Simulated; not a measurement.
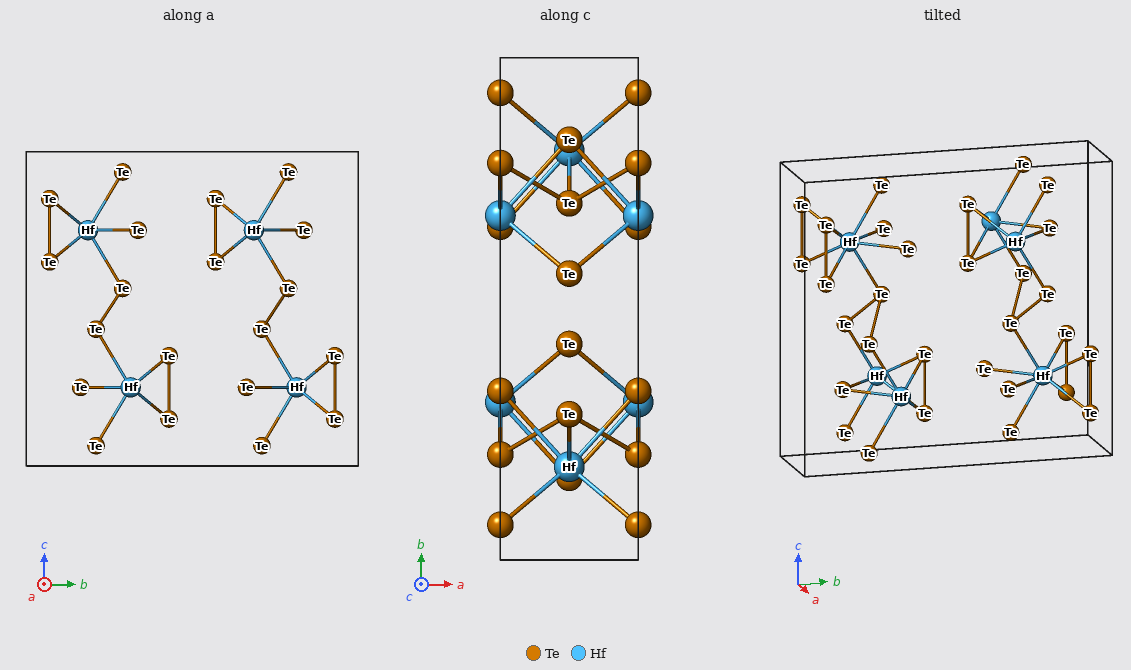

The image is a ball-and-stick drawing of a crystal, viewed along the a axis, along the c axis and slightly off an axis. Atoms at the boundary of the conventional unit cell (the box) are drawn once for each face, edge or corner they touch.

Unit-cell dimensions: a = 3.94 Å, b = 14.35 Å, c = 13.60 Å, α = 90.00°, β = 90.00°, γ = 90.00°.

Q: Determine the stoichiometry.

A: HfTe$_{5}$. The cell holds 4 Hf, 20 Te, counting shared atoms by their share.

Q: Which of the Bravais lattices applies?

A: Base-centred orthorhombic.

Q: Describe the environment of the Hf atoms.

A: Eight Te at about 2.9 Å.

Q: Describe the connectivity.

A: The contacts within bonding distance build HfTe5 layers parallel to (010).

Provenance: a structure as deposited in the Crystallography Open Database, scaled to 97.1 % of the listed volume; not relaxed. It went into a calculation with the program.

Time and hardware: the run behind this (12 atoms in its input) needed 6.6 min of wall time on one thread (processor not recorded). The program was a development build.
